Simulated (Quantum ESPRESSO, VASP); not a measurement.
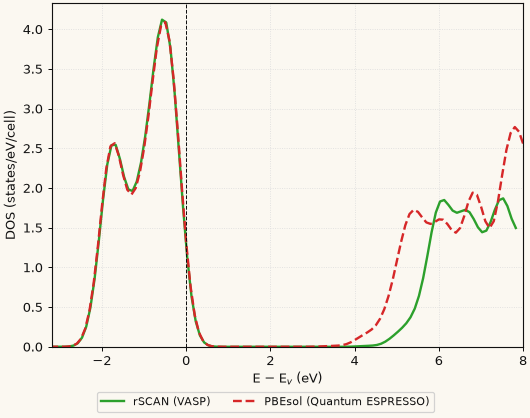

Total densities of states of rocksalt NaI, space group Fm-3m (No. 225), 2 atoms in the primitive cell (cubic a = 6.473 Å), by two methods on the same cell. The DOS curves are built from the levels of the k mesh with Gaussians 0.55 eV wide, which also blur the band edges; ripples of that width can come from the mesh. Each is counted from its own valence-band top.

### What changes from one method to the other?

rSCAN (VASP) gives a gap of 4.34 eV and PBEsol (Quantum ESPRESSO) gives a gap of 3.51 eV.

Settings. rSCAN (VASP): VASP PAW PBE potentials, release 64 (I, Na_pv), no spin polarisation, no spin-orbit coupling, 7×7×7 k mesh, 520 eV cutoff, Fermi-Dirac smearing of 0.05 eV (VASP 6.6.1). PBEsol (Quantum ESPRESSO): PseudoDojo 0.4.1 SR PBEsol standard, no spin polarisation, no spin-orbit coupling, 7×7×7 k mesh, 1197 eV cutoff, Fermi-Dirac smearing of 0.05 eV (Quantum ESPRESSO).

Gaps are the smallest over all k points computed. The two runs differ in program as well. Spin-orbit coupling is left out, which matters for I. LDA, GGA and most meta-GGA functionals understate gaps. rSCAN (VASP): the PAW data sets were made with another functional.

Wall times: PBEsol band structure in Quantum ESPRESSO, 1.7 min on one thread of Arm Neoverse V1. Each time covers all that its run computed. The hosts were shared with other jobs. Quantum ESPRESSO was version 7.5.
